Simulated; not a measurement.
# Calculations on AlZn$_{26}$S$_{27}$ and related structures

### Relaxation

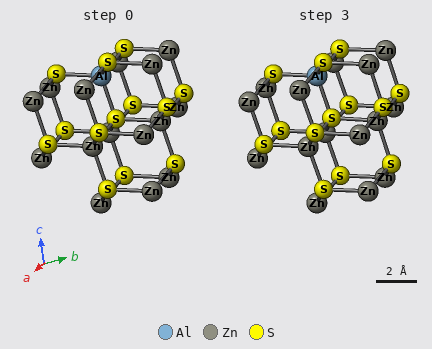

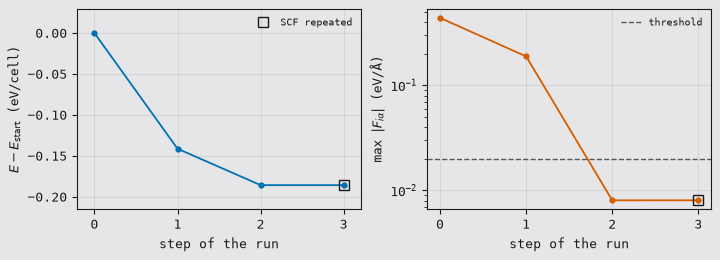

First and last geometry of a relaxation of a defect cell of composition AlZn26S27 (cell charge +1), with the history of the run. A ball-and-stick model of the atoms within 5.0 Å of the atom that moves most (axes of the cell of the calculation), seen slightly off an axis.

These are results of DFT, PBE, plane-wave PAW, default files, scalar-relativistic, frozen cores, not measurements. Set-up: plane-wave cutoff 420 eV; k-point mesh 3 × 3 × 3; occupations fermi dirac; smearing width 0.01 eV; no spin polarisation; potentials kind: paw, frozen_core: stored; atoms relaxed in a fixed cell; force threshold 0.02 eV/Å; at most 50 steps.

> Read the history and describe the run.

It converged. The largest moves, 0.053 Å, are those of S atoms. Largest moves by element: S 0.053 Å, Zn 0.041 Å. Al stays in place. The cell stays as it was. Near-neighbour distances that change, for instance: S–Zn 2.345 → 2.403 Å, Al–S 2.345 → 2.292 Å, S–Zn 2.345 → 2.330 Å. Over 2 accepted moves (3 points after the start) the energy falls by 0.186 eV per cell of the calculation. The largest force component goes from 0.44 to 0.0081 eV/Å. 1 step only repeated the SCF at the same geometry. The run took 110 s on 4 threads of Intel(R) Xeon(R) Platinum 8375C CPU @ 2.90GHz (Ice Lake), on a shared host, peak memory 6.2 GiB.

Limits of the set-up: the cell is charged, on a uniform background, and energies carry no finite-size correction.

### Relaxation

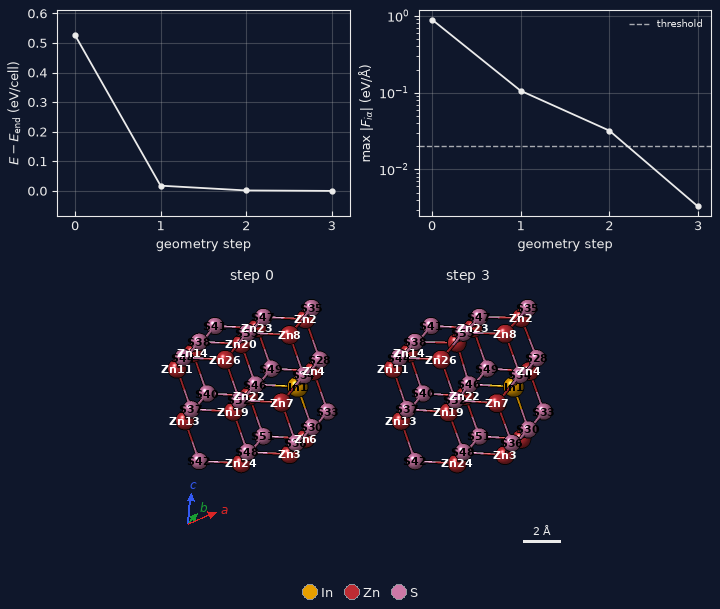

First and last geometry of a relaxation of a defect cell of composition Zn₂₆InS₂₇ (cell charge +1), with the history of the run. Style: ball-and-stick. Shown: the atoms within 5.8 Å of the atom that moves most (axes of the cell of the calculation), slightly off an axis.

Level of theory: DFT, PBE, plane-wave PAW, default files, scalar-relativistic, frozen cores. (plane-wave cutoff 420 eV; k-point mesh 3 × 3 × 3; occupations fermi dirac; smearing width 0.01 eV; no spin polarisation; potentials kind: paw, frozen_core: stored; atoms relaxed in a fixed cell; force threshold 0.02 eV/Å; at most 50 steps)

Question: Read the history and describe the run.

Answer: It converged. The largest moves, 0.13 Å, are those of S28, S30, S34 and S46. S46 goes along [−3 1 1]. By element the largest moves are S 0.13 Å, Zn 0.07 Å. In stays in place. The cell stays as it was. Some distances before and after: In1–S28 2.345 → 2.470 Å, Zn19–S46 2.345 → 2.373 Å, Zn11–S44 2.345 → 2.332 Å. Bond angles that change, for instance: S40–Zn22–S46 109.5° → 105.0°, In1–S46–Zn19 109.5° → 106.7°, Zn19–S46–Zn20 109.5° → 112.1°. The energy falls by 0.527 eV per cell of the calculation in 3 geometry steps. The largest force component goes from 0.9 to 0.0033 eV/Å.

```tsv
step	E − E(0), meV/atom	largest force component, eV/Å
0	0.00	0.8975
1	-9.43	0.1060
2	-9.73	0.0321
3	-9.75	0.0033
```

Limits of the set-up: the cell is charged, on a uniform background, and energies carry no finite-size correction.

### Defect

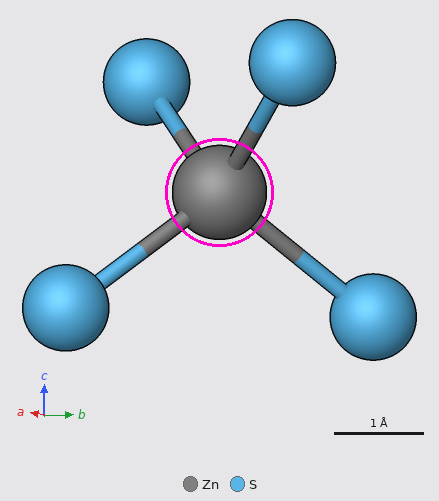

Perfect ZnS. The picture is a ball-and-stick view of the atoms within 3.3 Å of one point, seen from a free direction.

These are results of DFT, PBE, plane-wave PAW, default files, scalar-relativistic, frozen cores, not measurements. Set-up: plane-wave cutoff 420 eV; k-point mesh 3 × 3 × 3; occupations fermi dirac; smearing width 0.01 eV; no spin polarisation. A uniform background neutralises the charged cell. The axes drawn are those of the host's conventional cell.

A zinc atom is replaced by aluminium at the ringed place, in charge state +1. The supercell has 54 sites, and the atoms are relaxed at the host's cell.

### How do the neighbours respond?

In the host the Zn atom has 4 S at 2.34 Å; the Al atom ends with 4 S at 2.29 Å. Of the host's atoms, a sulfur atom moves furthest from its site, by 0.05 Å. Relaxing the atoms from the host's sites lowers the energy by 0.19 eV.

The relaxed defect, seen from the same direction:

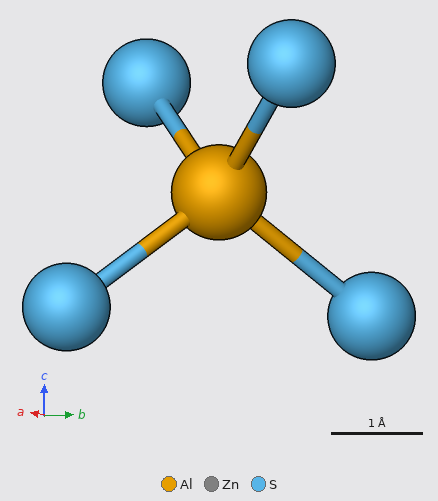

Limits of the set-up: the cell is charged, on a uniform background, and energies carry no finite-size correction.
